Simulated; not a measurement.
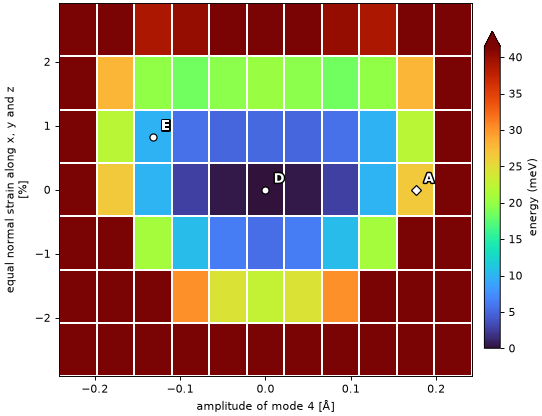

TePb (Fm-3m, No. 225; 2 atoms in the cell). The energy is mapped over a normal mode and a strain (zone-centre modes of the 2-atom cell of this scan) (x, y and z along the cube axes). Coordinates scanned: (1) amplitude of mode 4 (20 cm⁻¹), largest displacement in the unstrained cell; (2) equal normal strain along x, y and z. Nothing is relaxed (the pattern is fixed in fractional coordinates). Grid: 11 × 7 points; 42 points were computed and 35 follow by symmetry. Points are written as (first, second). All energies are given in meV per cell relative to the lowest grid point. All numbers below come from DFT PBE, scalar-relativistic, plane waves, PAW. Settings: cutoff 420 eV, k-mesh 8×8×8, gaussian smearing 0.05 eV, no spin polarisation.

Drawn: one coloured cell a grid point, one colour for all values above the top of the scale, lettered points.

What kind of point is each of A, D: minimum, saddle, maximum or slope?

Answer. A: on a slope; D: minimum. (In these two coordinates alone; a stationary point may lie a little off the grid point.)

Rank the lettered points by energy, lowest first.

Answer. D (0 meV), E (10 meV), A (27 meV).

The run behind this (2 atoms in its input) took 5.7 min of wall time on one thread of Intel Xeon Platinum 8488C (Sapphire Rapids). The command was `dft run input.yaml --threads 1 --pin off --max-ram 2048MiB --backend cpu --events-out ev --progress --plain --runs-dir out`. The host was shared with other jobs. The program was a development build.
